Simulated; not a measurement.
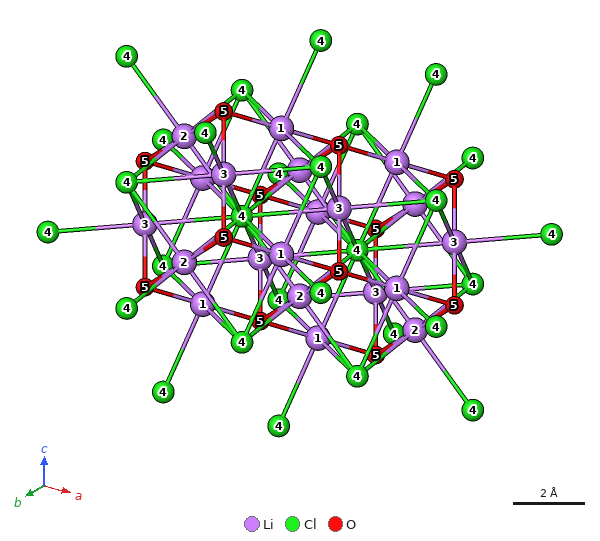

Reference structure: a symmetric starting cell of Li3ClO (made from another compound by putting Cl in place of Br). Style: ball-and-stick. Shown: the cell of the calculation, repeated 2 × 1 × 1 with one cell outlined, from a free direction.

Method: DFT PBEsol, scalar-relativistic, plane waves, PAW. Set-up: plane-wave cutoff 420 eV; k-point mesh 6 × 6 × 6; occupations gaussian; smearing width 0.02 eV; no spin polarisation.

The variant: All lengths are scaled by +0.3 % (volume +1.0 %), the atoms keeping their fractional coordinates. No relaxation follows. The starting cell wasn't computed here and needn't be at equilibrium, so pressure and forces aren't due to the change alone.

### What is the effect?

Near-neighbour distances before and after: Cl–Li 2.814 → 2.823 Å, Li–O 1.990 → 1.996 Å. The space group stays Pm-3m (No. 221). The pressure is −5.2 GPa (not all of it need come from the change, since the unchanged cell can be under pressure at this level too). All forces vanish by symmetry.

The PBEsol single point behind this (5 atoms in its input) took 1.8 s on one thread (processor not recorded). Command: `dft run input.yaml --threads 1 --pin off --max-ram 1331MiB --backend cpu --events-out ev --progress --plain --runs-dir out`. The program was a development build.
